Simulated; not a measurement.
# LuNiC2 (Amm2): notebook, part 2 of 2

The steps go on from the part before.

## (4) Single point, PBEsol, collinear spin, ferromagnetic start

The input, input.yaml:

```yaml
crystal:
  lattice:
    - [3.44770319, 0.0, 0.0]
    - [0.0, 2.22836484, 2.95699915]
    - [0.0, -2.22836484, 2.95699915]
  atoms:
    - { symbol: Lu, position: [0.0, 0.99823287, 0.99823287] }
    - { symbol: Ni, position: [0.5, 0.38890523, 0.38890523], spin: 0.5 }
    - { symbol: C, position: [0.5, 0.54479085, 0.85307206] }
    - { symbol: C, position: [0.5, 0.85307206, 0.54479085] }
hamiltonian:
  xc: pbesol
  pseudopotentials: { kind: paw }
magnetization:
  spin_polarized: true
  initial_magnetization: 0.5
  spin_locking: { lock_magnetization: hard }
kpoints:
  mp_grid: { grid: [7, 6, 6] }
scf:
  occupations: { method: fermi_dirac, width: 0.05 }
  lower_state_search: "off"
output:
  forces: true
  stress: true
  eigenvalues: true
  write_density: true
  write_potential: true
  elf: true
  volumetric_format: npy
```

Potentials or basis: built-in PAW.

On the command line:

```
$ dft run input.yaml --threads 2 --pin off --max-ram 5632MiB --backend cpu --events-out ev --progress --plain --runs-dir out
```

Log:

```text
Warning: output.stress: scf.convergence.dr2_threshold = 1e-7 eV (the SCF's general default) is looser than the 4e-10 eV advised for a printed stress (1e-10 eV for each atom of the cell: 4). What an SCF threshold leaves in a stress goes as its square root, and in the free energy as the threshold itself, and one threshold admits the most on a small cell: of the crystals measured, under no hybrid functional and no lock of the moments, on runs that ended without the residual-converged pass, on stresses that held no estimate of that error, the worst erred by over 100 MPa in a component at 1e-7 eV an atom and by under 5 at 1e-10. Set scf.convergence.dr2_threshold to 4e-10 eV or tighter. The threshold is an SCF's pass mark: one that does not reach it within its budget of iterations ends unconverged, or closes short of it on a stop that the run arms, and scf.convergence.dr2_threshold's page says what that costs each kind of run
Warning: RAYON_NUM_THREADS=2 ignored (pool sized by the plan → 2); use --threads N
Engine: dft, x86_64-unknown-linux-gnu
Pseudopotentials: kind: paw
Pseudopotential: Lu, paw, valence charge 25, recommended cutoff 420 eV (normal), Lu.paw
Pseudopotential: Ni, paw, valence charge 18, recommended cutoff 420 eV (normal), Ni.paw
Pseudopotential: C, paw, valence charge 4, recommended cutoff 420 eV (normal), C.paw
Functional definition: PBEsol
  exchange = pbesol_x
  correlation = pbesol_c
Crystal: 4 atoms, lattice volume = 45.436 Å³
Basis set: ecut = 420 eV, 893 PW (Γ), exchange–correlation on 48×50×50 points (8 copies of the dense FFT grid, shifted against one another)
[... 61 lines left out ...]
  E_ewald      = -7634.791918
  E_core_change = 1.431658  (= ΣΔE_core)
  E_smearing   = -0.011051  (= −TS)
  E_closure    = 0.000000  (closes the sum)
  Σ components = -20911.245958   (vs F -20911.245958, Δ=0.00e0)
--- Forces (eV/Å), atoms counted from 1 ---
  atom   1  Lu     0.00000000    -0.00000000     0.12772844
  atom   2  Ni     0.00000000     0.00000000    -0.06501571
  atom   3  C      0.00000000    -0.18992404    -0.03135505
  atom   4  C      0.00000000     0.18992404    -0.03135505
  max |Σ_I F_I| component: 2.62e-6 eV/Å
--- Stress (GPa, compression-positive) ---
       -2.717394       0.000000      -0.000000
        0.000000      -1.683510      -0.000000
       -0.000000      -0.000000      -1.568198
  P = ⅓ Tr σ = -1.9897 GPa (-19.897 kbar)
--- Band table (eV; the first three rows and the last of 104) ---
  k-point 0 ↑: bands = ["-87.1220", "-47.8520", "-47.8015", "-47.3491", "-39.2485", "-9.9677", "-9.9410", "-9.9150", "0.5358", "8.0571", "9.5257", "11.0166", "11.7469", "11.8897", "11.9072", "11.9716", "11.9863", "12.0236", "12.2362", "12.9783", "12.9994", "13.9769", "14.3409", "14.5443", "15.4232", "17.1072", "17.2584", "18.9200", "20.7426", "20.9526", "21.2941"]
  k-point 1 ↑: bands = ["-87.1220", "-47.8521", "-47.8016", "-47.3490", "-39.2473", "-9.9803", "-9.9628", "-9.9251", "0.7071", "7.6549", "9.7579", "11.2460", "11.6989", "11.8784", "11.9246", "11.9715", "11.9877", "12.0220", "12.2753", "12.7690", "13.1614", "13.9338", "14.0446", "14.3657", "15.1596", "17.0748", "17.9745", "18.8079", "20.7025", "20.8905", "21.4722"]
  k-point 2 ↑: bands = ["-87.1220", "-47.8523", "-47.8018", "-47.3490", "-39.2450", "-10.0769", "-9.9530", "-9.9251", "1.0780", "6.9966", "10.2066", "11.4978", "11.5836", "11.8625", "11.9605", "11.9710", "11.9967", "12.0192", "12.2381", "12.4356", "13.0777", "13.4972", "14.0795", "14.5192", "14.9821", "17.0013", "18.4862", "18.9255", "20.8905", "20.9660", "21.7835"]
  k-point 51 ↓: bands = ["-86.8838", "-47.6351", "-47.5576", "-47.1184", "-39.1927", "-10.2034", "-9.9921", "-9.9404", "1.5997", "8.4159", "9.1573", "10.8285", "11.2496", "11.9565", "11.9728", "11.9837", "11.9869", "11.9911", "12.0170", "12.0437", "12.9741", "13.4992", "14.5579", "14.8781", "15.3484", "16.2625", "18.6399", "21.0971", "22.6424", "22.6777", "23.1383"]
```

rho_z.tsv:

```text
# z_ang	rho[e/angstrom^3]	rho_spin[e/angstrom^3]
# format = dft-planar-average/11
# lattice	3.447703190	0.000000000	0.000000000
# lattice	0.000000000	2.228364840	2.956999150
# lattice	0.000000000	-2.228364840	2.956999150
# sites	4
# site	71	0.000000000	0.000000000	5.903547496
# site	28	1.723851595	0.000000000	2.299984869
# site	6	1.723851595	-0.686963009	4.133479437
# site	6	1.723851595	0.686963009	4.133479437
0.000000	2.390350e0	9.182793e-3
0.148105	2.118850e0	7.825029e-3
0.296210	1.569857e0	6.474094e-3
0.444315	1.022831e0	5.600965e-3
0.592420	6.486951e-1	5.356894e-3
0.740526	4.875798e-1	5.863078e-3
[... 17 lines left out ...]
3.406418	1.736424e0	1.059259e-2
3.554523	2.221771e0	1.008566e-2
```

v_z.tsv:

```text
# z_ang	v_es[eV]	v_tot_up[eV]	v_tot_dn[eV]
# format = dft-planar-average/11
# xc	pbesol
# density_cutoff_ev	1680
# datasets	Lu=:simpson_from_first_knot:soft:shift=-1045822	Ni=:simpson_from_first_knot:soft:shift=-1124341	C=:simpson_from_first_knot:soft:shift=-124771
# lattice	3.447703190	0.000000000	0.000000000
# lattice	0.000000000	2.228364840	2.956999150
# lattice	0.000000000	-2.228364840	2.956999150
# sites	4
# site	71	0.000000000	0.000000000	5.903547496
# site	28	1.723851595	0.000000000	2.299984869
# site	6	1.723851595	-0.686963009	4.133479437
# site	6	1.723851595	0.686963009	4.133479437
0.000000	1.075595e0	-1.257284e1	-1.241177e1
0.148105	2.638257e0	-1.065470e1	-1.051013e1
0.296210	4.486337e0	-8.300947e0	-8.179810e0
0.444315	6.532652e0	-5.704093e0	-5.606101e0
0.592420	8.296604e0	-3.413198e0	-3.328585e0
0.740526	9.305433e0	-2.081415e0	-2.001019e0
[... 17 lines left out ...]
3.406418	-3.768451e-2	-1.368020e1	-1.351450e1
3.554523	5.012662e-2	-1.372150e1	-1.355334e1
```

Wall time 5.7 s (2 threads of AMD EPYC 9R45 (Zen 5), shared host); peak memory 0.52 GiB.

What came out:

```
Free energy     : -20911.2460 eV
Pressure        : -2.0 GPa
Largest force   : 0.192 eV/Å
Net moment      : 0.50 μB per cell
Absolute moment : 0.50 μB per cell
Site moments    : Lu +0.06; Ni +0.19; C +0.02 μB
```

Forces in eV/Å, atoms in the order of the input:
```
Lu   0.000  0.000  0.128
Ni   0.000  0.000 -0.065
C    0.000 -0.190 -0.031
C    0.000  0.190 -0.031
```

Axes a, b and c in the maps are those of the conventional cell.

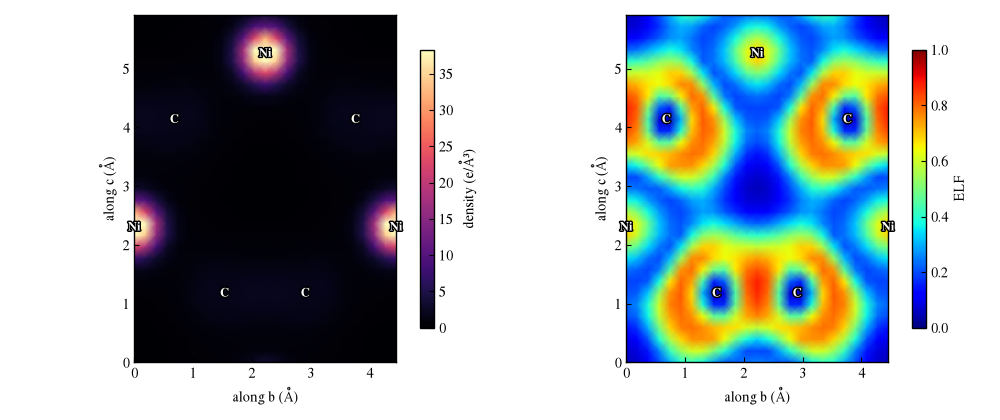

Density (left) and ELF (right) in the bc plane at x = 0.500 (fractional), which holds Ni and C. Only atoms in the plane are labelled; the density scale stops at 38.30 e/Å³. Both are smooth PAW fields of the valence electrons: close to the nuclei they are not physical.

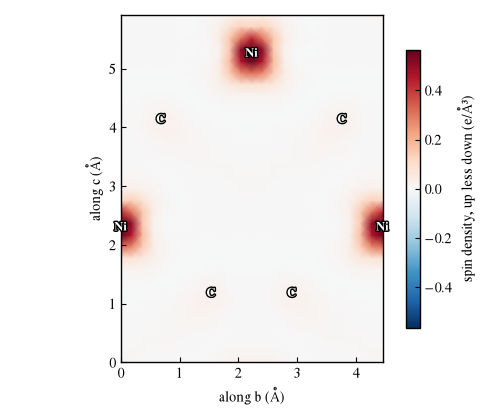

Spin density in the bc plane at x = 0.500 (fractional), which holds Ni and C.

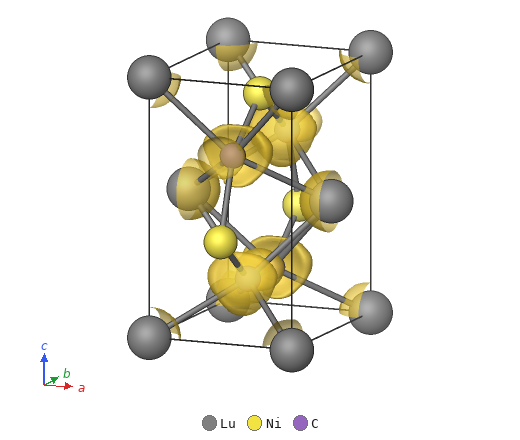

Surface of ELF = 0.76, just under the lower of the main maxima, in one cell; it is cut at the cell's faces.

The highest ELF values outside the cores: 0.88 on the C–C line, 0.7 Å from C; 0.82 beside C, off the lines to its neighbours, 0.6 Å from C.

Caveat: spin-orbit coupling is left out, which moves the levels of the heavy elements; the total moment is fixed, so each spin has its own Fermi level; the PAW data sets come from PBE, with cores solved anew for the run's functional, which leaves a small shift of forces and pressure; the thresholds are loose for stress.

## (5) Single point, PBEsol, collinear spin, ferromagnetic start

Changes to input.yaml since step 4:

```diff
@@ -7,3 +7,3 @@
     - { symbol: Lu, position: [0.0, 0.99823287, 0.99823287] }
-    - { symbol: Ni, position: [0.5, 0.38890523, 0.38890523], spin: 0.5 }
+    - { symbol: Ni, position: [0.5, 0.38890523, 0.38890523], spin: 0.8 }
     - { symbol: C, position: [0.5, 0.54479085, 0.85307206] }
@@ -15,3 +15,3 @@
   spin_polarized: true
-  initial_magnetization: 0.5
+  initial_magnetization: 0.8
   spin_locking: { lock_magnetization: hard }
```

On the command line:

```
$ dft run input.yaml --threads 2 --pin off --max-ram 5632MiB --backend cpu --events-out ev --progress --plain --runs-dir out
```

Run time: 5.3 s. Hardware: 2 threads of AMD EPYC 9R45 (Zen 5), shared host; peak memory 0.52 GiB.

The run converged. Its results:

| Item | Value |
| --- | --- |
| Free energy | -20911.0964 eV |
| Pressure | -1.6 GPa |
| Largest force | 0.309 eV/Å |
| Net moment | 0.80 μB per cell |
| Absolute moment | 0.80 μB per cell |
| Site moments | Lu +0.10; Ni +0.29; C +0.03 μB |

Forces in eV/Å, atoms in the order of the input:
```
Lu   0.000  0.000  0.177
Ni   0.000  0.000 -0.092
C    0.000 -0.306 -0.043
C    0.000  0.306 -0.043
```

Stress tensor (GPa, compression positive):
```
-2.60  0.00  0.00
 0.00 -1.03  0.00
 0.00  0.00 -1.06
```

The maps below are laid out on the conventional cell.

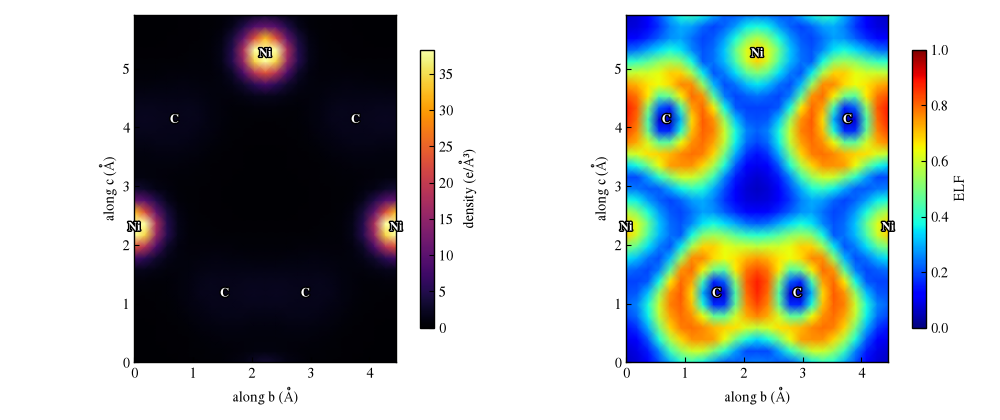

Density (left) and ELF (right) in the bc plane at x = 0.500 (fractional), which holds Ni and C. Only atoms in the plane are labelled; the density scale stops at 38.33 e/Å³. Both are smooth PAW fields of the valence electrons: close to the nuclei they are not physical.

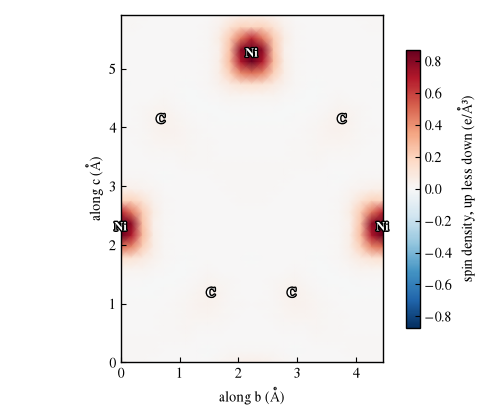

Spin density in the bc plane at x = 0.500 (fractional), which holds Ni and C.

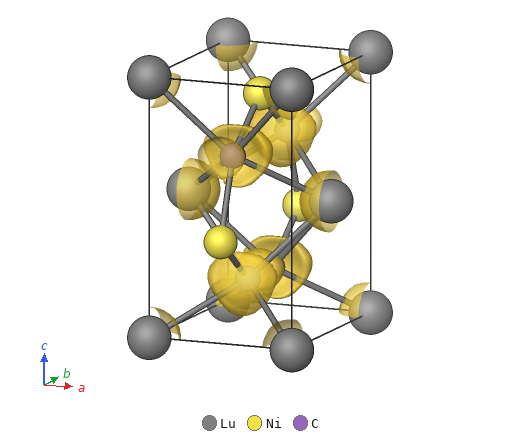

Surface of ELF = 0.76, just under the lower of the main maxima, in one cell; it is cut at the cell's faces.

ELF peaks at 0.88 on the C–C line, 0.7 Å from C; 0.82 beside C, off the lines to its neighbours, 0.6 Å from C.

Caveat: spin-orbit coupling is left out, which moves the levels of the heavy elements; the total moment is fixed, so each spin has its own Fermi level; the PAW data sets come from PBE, with cores solved anew for the run's functional, which leaves a small shift of forces and pressure; the thresholds are loose for stress.

## (6) Single point, PBEsol, collinear spin, ferromagnetic start

Changes to input.yaml since step 5:

```diff
@@ -7,3 +7,3 @@
     - { symbol: Lu, position: [0.0, 0.99823287, 0.99823287] }
-    - { symbol: Ni, position: [0.5, 0.38890523, 0.38890523], spin: 0.8 }
+    - { symbol: Ni, position: [0.5, 0.38890523, 0.38890523], spin: 1.0 }
     - { symbol: C, position: [0.5, 0.54479085, 0.85307206] }
@@ -15,3 +15,3 @@
   spin_polarized: true
-  initial_magnetization: 0.8
+  initial_magnetization: 1.0
   spin_locking: { lock_magnetization: hard }
```

Potentials or basis: built-in PAW.

On the command line:

```
$ dft run input.yaml --threads 2 --pin off --max-ram 5632MiB --backend cpu --events-out ev --progress --plain --runs-dir out
```

Run time: 5 s. Hardware: 2 threads of AMD EPYC 9R45 (Zen 5), shared host; peak memory 0.52 GiB.

It converged, with:

```yaml
Free_energy: -20910.9474 eV
Pressure: -1.0 GPa
Largest_force: 0.418 eV/Å
Net_moment: 1.00 μB per cell
Absolute_moment: 1.00 μB per cell
Site_moments: Lu +0.12; Ni +0.37; C +0.04 μB
```

Forces in eV/Å, atoms in the order of the input:
```
Lu   0.000  0.000  0.168
Ni   0.000  0.000 -0.108
C    0.000 -0.417 -0.030
C    0.000  0.417 -0.030
```

Stress tensor (GPa, compression positive):
```
-2.35  0.00  0.00
 0.00 -0.27  0.00
 0.00  0.00 -0.43
```

The maps below are laid out on the conventional cell.

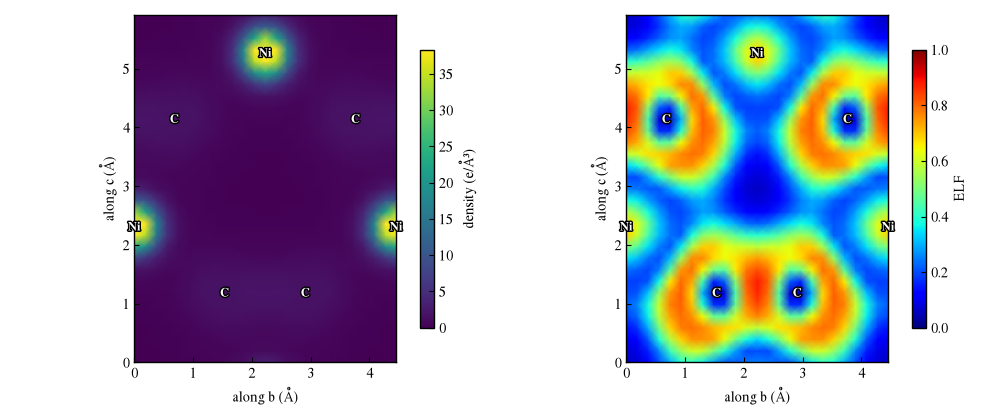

Density (left) and ELF (right) in the bc plane at x = 0.500 (fractional), which holds Ni and C. Only atoms in the plane are labelled; the density scale stops at 38.33 e/Å³. Both are smooth PAW fields of the valence electrons: close to the nuclei they are not physical.

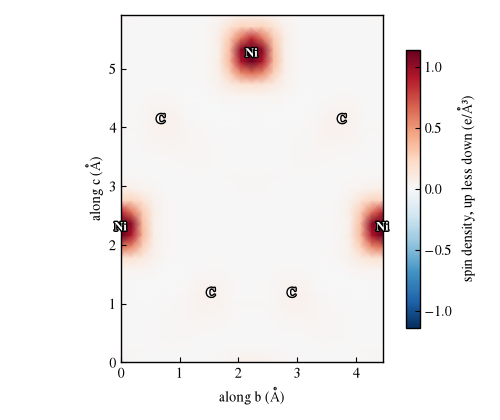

Spin density in the bc plane at x = 0.500 (fractional), which holds Ni and C.

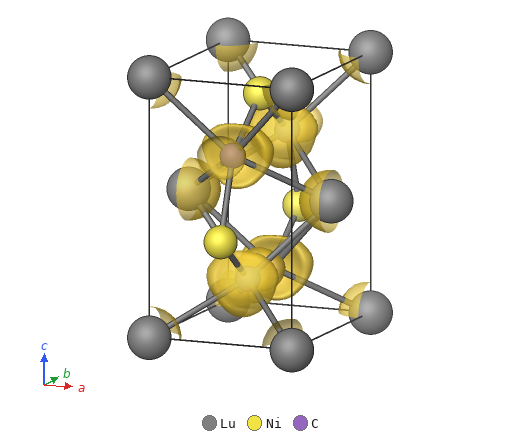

Surface of ELF = 0.75, just under the lower of the main maxima, in one cell; it is cut at the cell's faces.

ELF peaks at 0.88 on the C–C line, 0.7 Å from C; 0.81 beside C, off the lines to its neighbours, 0.6 Å from C.

Caveat: spin-orbit coupling is left out, which moves the levels of the heavy elements; the total moment is fixed, so each spin has its own Fermi level; the PAW data sets come from PBE, with cores solved anew for the run's functional, which leaves a small shift of forces and pressure; the thresholds are loose for stress.

## (7) Summary

```csv
spin,fixed moment (μB),pressure (GPa),moment (μB),largest force (eV/Å)
"collinear, program default start",0.0,-2.4,0.00,0.14
"collinear, ferromagnetic start",0.2,-2.3,0.20,0.15
"collinear, ferromagnetic start",0.5,-2.0,0.50,0.19
"collinear, ferromagnetic start",0.8,-1.6,0.80,0.31
"collinear, ferromagnetic start",1.0,-1.0,1.00,0.42
```

Alike in all rows: task single point; level PBEsol; potentials or basis built-in PAW; cell as given; k mesh 7 × 6 × 6; cutoff (eV) 420; smearing fermi-dirac 0.05 eV.

Caveats: spin-orbit coupling is left out, which moves the levels of the heavy elements; the total moment is fixed, so each spin has its own Fermi level; the PAW data sets come from PBE, with cores solved anew for the run's functional, which leaves a small shift of forces and pressure; the thresholds are loose for stress.

Absolute energies hang on the potentials; compare differences alone.
